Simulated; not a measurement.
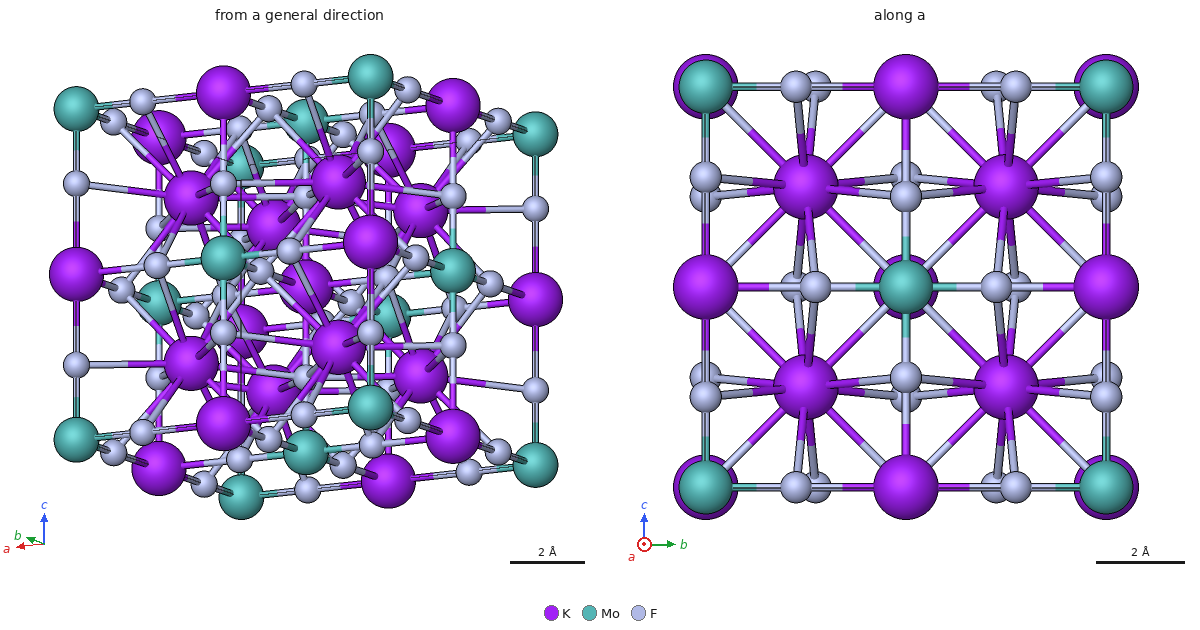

An orthographic ball-and-stick view of the structure, from a general direction and along the a axis. The parallelepiped is the conventional unit cell.

The bonds drawn are F–K up to 3.38 Å, F–Mo up to 2.60 Å (cut-off distances).

The composition is K3MoF6.

Describe the coordination of F.

Answer. Each F has five K and one Mo in a distorted octahedral arrangement (about 2.5 to 3.2 Å to K, 2.1 Å to Mo).

In how many dimensions do the bonds extend?

Answer. With all bonds counted the structure is a three-dimensional framework. Leaving out the bonds to K, what remains is separate MoF6 groups.

Its origin is a structure listed in the Materials Project. The structure drawn was relaxed with DFT PBE, scalar-relativistic, plane waves, PAW.

Timing: the PBE cell relaxation behind this (10 atoms in its input) took 2.8 min of wall time on one thread of Intel Xeon Platinum 8488C (Sapphire Rapids). The host was shared, and the program was a development build.
